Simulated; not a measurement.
System: InGaP₂, space group R3m (No. 160), 4 atoms in the primitive cell, relaxed with r2SCAN; a = 4.015 Å, c = 19.755 Å (hexagonal axes). Starting point: HSE06, built-in PAW set, no spin polarisation, no spin-orbit coupling, 4×4×4 k mesh, 420 eV cutoff, fixed occupations. Many-body step: G0W0 with empty bands 345, screening cutoff 140 eV and frequency treatment contour deformation.

In HSE06 the smallest gap over these k points is 1.52 eV, with direct gaps of 1.52 eV at Γ, 2.46 eV at Z and 3.14 eV at F.

What does G0W0 give?

Over the k points that were corrected, the smallest gap goes from 1.52 eV in HSE06 (direct at Γ) to 1.74 eV in G0W0 (direct at Γ), a change of +0.22 eV (+15 %). Counted from the valence top, the lowest empty level moves by +0.22 eV at Γ, +0.23 eV at Z and +0.15 eV at F; over the 6 points that were corrected the shifts run from +0.13 to +0.23 eV: a spread of 0.10 eV on a mean of 0.19 eV, so one scissor shift describes this level only roughly. Only two empty levels a point were corrected, so a higher one could drop under them. The quasiparticle weight (renormalisation factor) lies between 0.77 and 0.80 for the top filled and first empty levels.

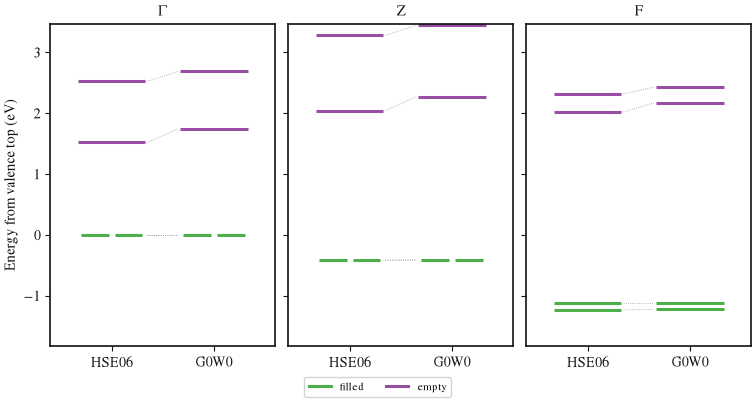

Levels at Γ, Z and F in HSE06 and in G0W0, each set counted from its own valence top. In reduced coordinates of the cell that was run, Z is (0.5, 0.5, 0.5) and F is (0.5, 0.5, 0).

| k point | HSE06 direct gap (eV) | G0W0 direct gap (eV) |
| --- | --- | --- |
| Γ | 1.52 | 1.74 |
| Z | 2.46 | 2.68 |
| F | 3.14 | 3.30 |

The k mesh is coarse (spacing up to 0.46 Å⁻¹), so the values aren't converged, least of all with exact exchange. The filled d shell of Ga and In makes GW gaps converge slowly, so they lie under their value at the basis limit. Spin-orbit coupling is left out, which matters for In. The PAW data sets were made with another functional. The cell comes from a database of computed structures, and whether it is the stable form of this composition wasn't checked. Bands, cutoffs and mesh are finite, so these values aren't at the basis limit.

The run behind this (4 atoms in its input) took 13 min on 2 threads of Arm Neoverse V1, with a peak memory of 1.7 GiB. Command: `dft run input.yaml --threads 2 --pin off --max-ram 3686MiB --backend cpu --events-out ev --progress --plain --runs-dir out`. The host was shared, so the time is rough. The program was a development build.
